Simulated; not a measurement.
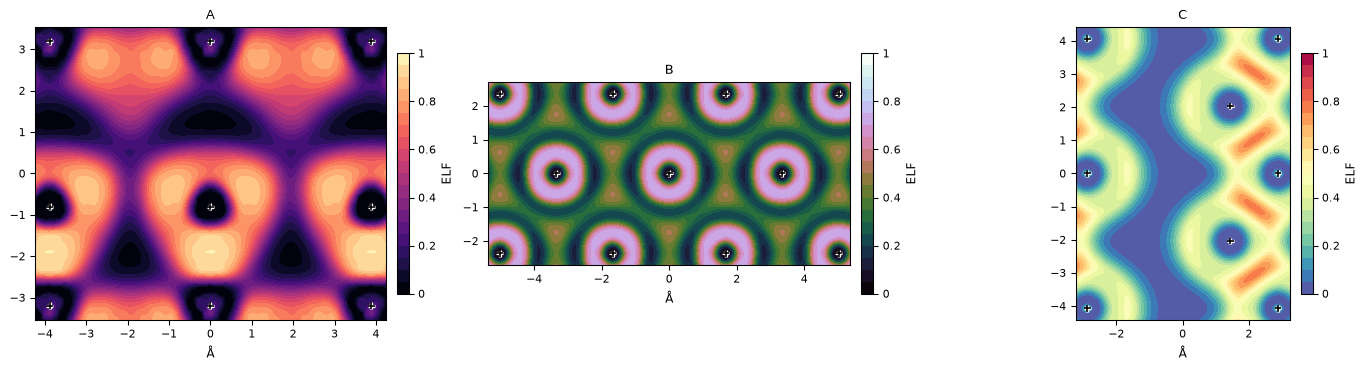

The ELF of 3 systems, each on a plane through atoms (crosses mark nuclei in the plane).

These are results of DFT PBE, scalar-relativistic, plane waves, PAW, not measurements.

System 1: Ge, the (101) plane of the conventional cell. Space group Fd-3m; a structure from a database of computed crystals, not necessarily the ambient phase.

```
Ge
1.0
     5.75963    0.00000    0.00000
     0.00000    5.75963    0.00000
     0.00000    0.00000    5.75963
Ge
8
Cartesian
  0.0000 0.0000 0.0000
  2.8798 2.8798 0.0000
  2.8798 0.0000 2.8798
  0.0000 2.8798 2.8798
  1.4399 1.4399 1.4399
  4.3197 4.3197 1.4399
  4.3197 1.4399 4.3197
  1.4399 4.3197 4.3197
```

System 2: Ta, the (101̄) plane of the conventional cell. Space group Im-3m; changed on purpose from its base cell (volume × 1.02, shape and atoms relaxed); computed pressure about −4 GPa in this cell; computed without spin polarisation.

```xyz
2
Lattice="3.3438 0.0000 0.0000 0.0000 3.3438 0.0000 0.0000 0.0000 3.3438" Properties=species:S:1:pos:R:3 pbc="T T T"
Ta    0.0000    0.0000    0.0000
Ta    1.6719    1.6719    1.6719
```

System 3: AlP, the (010) plane of the conventional cell. Space group P6₃mc; a structure from a database of computed crystals, not necessarily the ambient phase.

```
Al P
1.0
     3.88762    0.00000    0.00000
    -1.94381    3.36678    0.00000
     0.00000    0.00000    6.38084
Al P
2 2
Direct
  0.33333 0.66667 0.00005
  0.66667 0.33333 0.50005
  0.33333 0.66667 0.37495
  0.66667 0.33333 0.87495
```

Match each panel to its system.

Panel A is system 3, AlP: the plane holds Al and P. Al–P (2.39 Å): the ELF peaks at about 0.95 between the atoms (localised, covalent bonding). Panel B is system 2, Ta: the plane holds Ta. Ta–Ta (2.90 Å): the ELF is about 0.30 at the midpoint. Panel C is system 1, Ge: the plane holds Ge. Ge–Ge (2.49 Å): the ELF peaks at about 0.75 between the atoms.

Wall time of the runs: PBE single point, 2.7 s on one thread; PBE cell relaxation (2 runs, 2 to 4 atoms), 7.6 to 10 s each on 1 to 2 threads. They ran on various AMD EPYC, Arm Neoverse and Intel Xeon processors. Launch command of the longest: `dft run input.yaml --threads 2 --pin off --max-ram 5120MiB --backend cpu --events-out ev --progress --plain --runs-dir out`. The times give a sense of scale, and aren't a controlled comparison. The hosts were shared with other jobs. The program was a development build.
